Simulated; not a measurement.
Consider Mg16O15 (cell charge +2, with a compensating background) (cell with a defect).

Input file:

```
crystal:
  lattice:
    - [4.2535896552, 4.2535896552, 4.2535896552]
    - [4.2535896552, -4.2535896552, -4.2535896552]
    - [-4.2535896552, 4.2535896552, -4.2535896552]
  atoms:
    - { symbol: Mg, position: [0.7602969746, 0.0086745472, 0.2526778871] }
    - { symbol: Mg, position: [0.0006658754, -0.0004105108, 0.000519304] }
    - { symbol: Mg, position: [0.7615116214, 0.7501189451, 0.5119404414] }
    - { symbol: Mg, position: [0.2506061456, -0.0004136843, 0.7503767292] }
    - { symbol: Mg, position: [0.0007498907, 0.7496642719, 0.2505256553] }
    - { symbol: Mg, position: [0.5051197825, 0.0108215286, 0.5118187789] }
    - { symbol: Mg, position: [0.2461948559, 0.7530454152, -0.0069135296] }
    - { symbol: Mg, position: [0.7507839701, 0.4996816745, 0.7506465365] }
    - { symbol: Mg, position: [0.0006862672, 0.4996229868, 0.5005019662] }
    - { symbol: Mg, position: [0.5006463538, 0.7495402596, 0.7504540681] }
    - { symbol: Mg, position: [0.750581994, 0.2494990446, 0.0005179794] }
    - { symbol: Mg, position: [0.2349815756, 0.4853486199, 0.2437901071] }
    - { symbol: Mg, position: [0.5008614773, 0.4871756935, -0.0066745062] }
    - { symbol: Mg, position: [0.0007366297, 0.2496820106, 0.750503595] }
    - { symbol: Mg, position: [0.2507922969, 0.249730692, 0.500534071] }
    - { symbol: Mg, position: [0.5006871431, 0.2496491971, 0.2505791042] }
    - { symbol: O, position: [0.748911427, 0.7496195969, 0.0022575636] }
    - { symbol: O, position: [0.5006462861, 0.5013987875, 0.4987629716] }
    - { symbol: O, position: [0.0006655999, 0.7496217259, 0.7505182132] }
    - { symbol: O, position: [0.7488607056, 0.5014041424, 0.2505041096] }
    - { symbol: O, position: [0.2523949185, 0.7496240286, 0.498716846] }
    - { symbol: O, position: [0.0042629123, 0.5014583641, 0.0023130886] }
    - { symbol: O, position: [0.5006487668, 0.2496191766, 0.7504859402] }
    - { symbol: O, position: [0.7488907761, 0.2460832146, 0.4987380041] }
    - { symbol: O, position: [0.2524453301, 0.5014100301, 0.7540049696] }
    - { symbol: O, position: [0.5006366519, -0.002204018, 0.0022675646] }
    - { symbol: O, position: [0.0006270129, 0.2496108635, 0.250495664] }
    - { symbol: O, position: [0.2524448674, 0.2532315, 0.0022831964] }
    - { symbol: O, position: [0.7488158484, -0.0022105006, 0.7469040222] }
    - { symbol: O, position: [-0.002879772, -0.0021416336, 0.4987003915] }
    - { symbol: O, position: [0.2524342439, -0.0021265151, 0.2505135474] }
  host:
    lattice:
      - [0.0, 2.1267948276, 2.1267948276]
      - [2.1267948276, 0.0, 2.1267948276]
      - [2.1267948276, 2.1267948276, 0.0]
    atoms:
      - { symbol: Mg, position: [0.0, 0.0, 0.0] }
      - { symbol: O, position: [0.5, 0.5, 0.5] }
total_charge: 2
basis:
  ecutwfc: 420
  xc_grid: 2
kpoints:
  mp_grid: { grid: [2, 2, 2], shift: [0.5, 0.5, 0.5] }
hamiltonian:
  xc: pbe
scf:
  occupations: { method: gaussian, width: 0.01 }
output:
  forces: true
  stress: false
  eigenvalues: true
  charged_corrections:
    defect_position: [0.5, 0.75, 0.25]
    epsilon: [[11.1915, 0.0, 0.0], [0.0, 11.1915, 0.0], [0.0, 0.0, 11.1915]]
  write_density: true
  write_potential: true
  elf: true
  volumetric_format: npy
relax:
  adjacent_minimum: "off"
  f_tol: 0.025
  max_steps: 45
```

Launched as:

```sh
dft run input.yaml --threads 4 --pin off --max-ram 10240MiB --backend cpu --events-out ev --progress --plain --runs-dir out
```

The fields are those of the run's last geometry, not of the input's.

The calculation used DFT PBE, scalar-relativistic, plane waves, PAW.

What will maps of the valence pseudo-density and electron localisation function show?

Mg–O (2.13 Å): ρ at the midpoint is about 0.32 e/Å³; the ELF peaks at about 0.85 in the valence shell of O, 0.6 Å from its nucleus, and is about 0.30 at the midpoint; a closed-shell, largely ionic contact.

Does the calculation make it a metal, or give it a gap?

It is gapped, with a Kohn–Sham gap of 3.0 eV on the k-point mesh, an upper bound to the gap of this method.

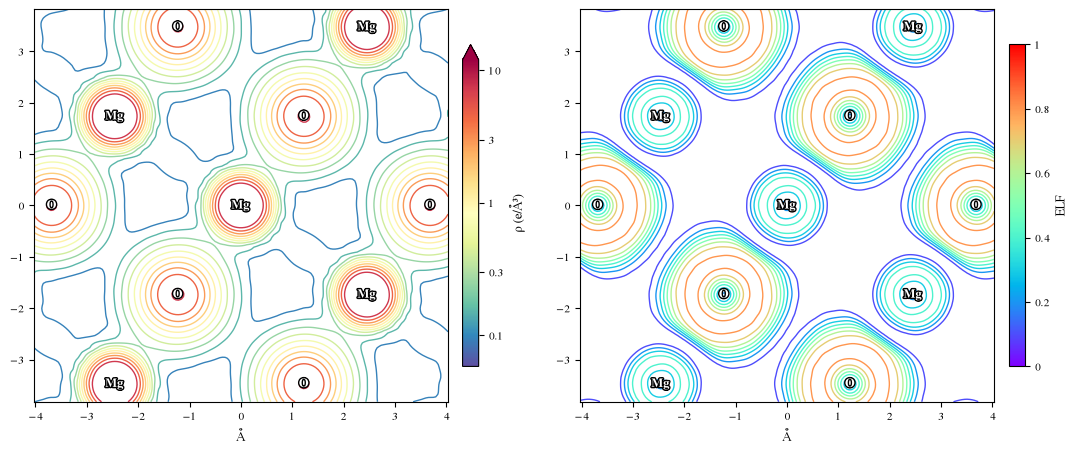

Computed valence pseudo-density and electron localisation function on the (010) plane of the calculation cell, in this order. 

Time and hardware: the PBE relaxation behind this (31 atoms in its input) took 42 s of wall time on 4 threads of Arm Neoverse V1, with a peak memory of 1.1 GiB. The machine was shared, so the time is rough. The program was a development build.
